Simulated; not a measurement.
Bi

The calculation's input:

```
crystal:
  lattice:
    - [4.6584121839, 0.0, 0.0]
    - [0.0, 4.52638858, 0.0]
    - [-0.3459734563, 0.0, 6.5119480672]
  atoms:
    - { symbol: Bi, position: [0.75011231, 0.75, 0.75111967] }
    - { symbol: Bi, position: [0.24988769, 0.25, 0.24888033] }
    - { symbol: Bi, position: [0.74862508, 0.75, 0.25126662] }
    - { symbol: Bi, position: [0.25137492, 0.25, 0.74873338] }
basis:
  ecutwfc: 420
kpoints:
  mp_grid: { grid: [10, 10, 8] }
hamiltonian:
  xc: pbe
scf:
  occupations: { method: gaussian, width: 0.1 }
output:
  forces: true
  stress: true
  eigenvalues: true
  write_density: true
  write_potential: true
  elf: true
  volumetric_format: npy
relax:
  adjacent_minimum: "off"
  f_tol: 0.005
  max_steps: 80
  cell: { stress_tol: 0.05 }
```

Command:

```sh
dft run input.yaml --threads 1 --pin off --max-ram 2560MiB --backend cpu --events-out ev --progress --plain --runs-dir out
```

The fields are those of the relaxed geometry.

Space group Pm-3m; a cell that goes back to a database of computed crystals (as listed there, or changed since), not necessarily the ambient phase.

Level of theory: DFT PBE, scalar-relativistic, plane waves, PAW.

Question: What can the converged valence pseudo-density and electron localisation function tell about the bonding?

Answer: Bi–Bi (3.27 Å): ρ at the midpoint is about 0.2 e/Å³; the ELF is about 0.40 at the midpoint.

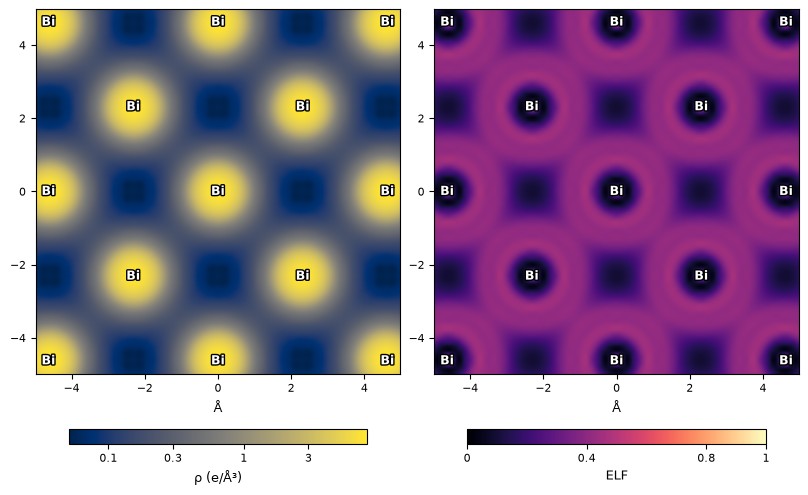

Computed valence pseudo-density and electron localisation function on the (001) plane of the calculation cell, in this order. 

Core electrons are frozen (PAW), and the valence fields are smoothed inside the atomic spheres.

Time and hardware: a run of the PBE cell relaxation behind this (4 atoms in its input) took 8.4 min of wall time on one thread of Arm Neoverse V2, with a peak memory of 1.1 GiB. The host was shared, so the time is rough. The program was a development build.
